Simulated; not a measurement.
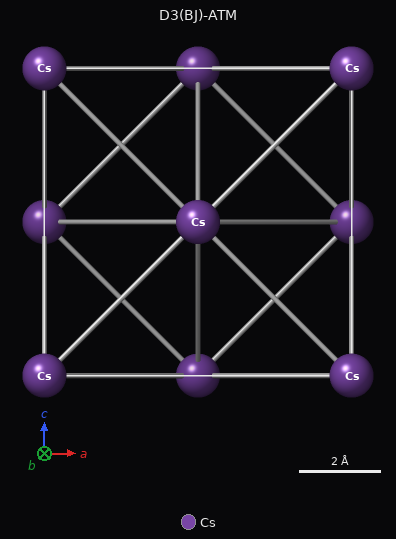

Solid Cs (set up in Fm-3m), relaxed (cell and atoms) with several dispersion corrections. The picture shows the result with D3(BJ)-ATM. The picture is a ball-and-stick view of the conventional cell (4 times the calculation's cell), seen along the b axis. Lengths and directions refer to the drawn axes.

Computed with an electronic-structure code: PBE, built-in PAW. Set-up: plane-wave cutoff 420 eV; k-point mesh 6 × 6 × 6; occupations fermi-dirac; smearing width 0.05 eV; no spin polarisation; cell and atoms relaxed; force threshold 0.01 eV/Å.

```tsv
dispersion correction	volume (Å³/atom)	a (Å)
D3(BJ)	?	?
D3(BJ)-ATM	112.350	7.660
D4	112.834	7.671
none	118.469	7.796
```

Estimate the missing row from the others, and compare with the calculation.

Answer. With D3(BJ) the volume is the smallest of the series, below D3(BJ)-ATM (112.350). The calculation gives 112.102 Å³/atom (a = 7.654 Å). In order of volume: D3(BJ) < D3(BJ)-ATM < D4 < none; the spread is 5.7 %.

Whether another phase lies lower wasn't checked.

Run times: 4 timed runs behind this took 2.7 to 3.5 s of wall time each, on 2 threads of Arm Neoverse V2. Among them: PBE+D4 cell relaxation, 2.7 s; PBE cell relaxation, 2.8 s; PBE+D3(BJ) cell relaxation, 3.3 s. This isn't a like-for-like benchmark. The hosts were shared, so the times are rough. The program was a development build.
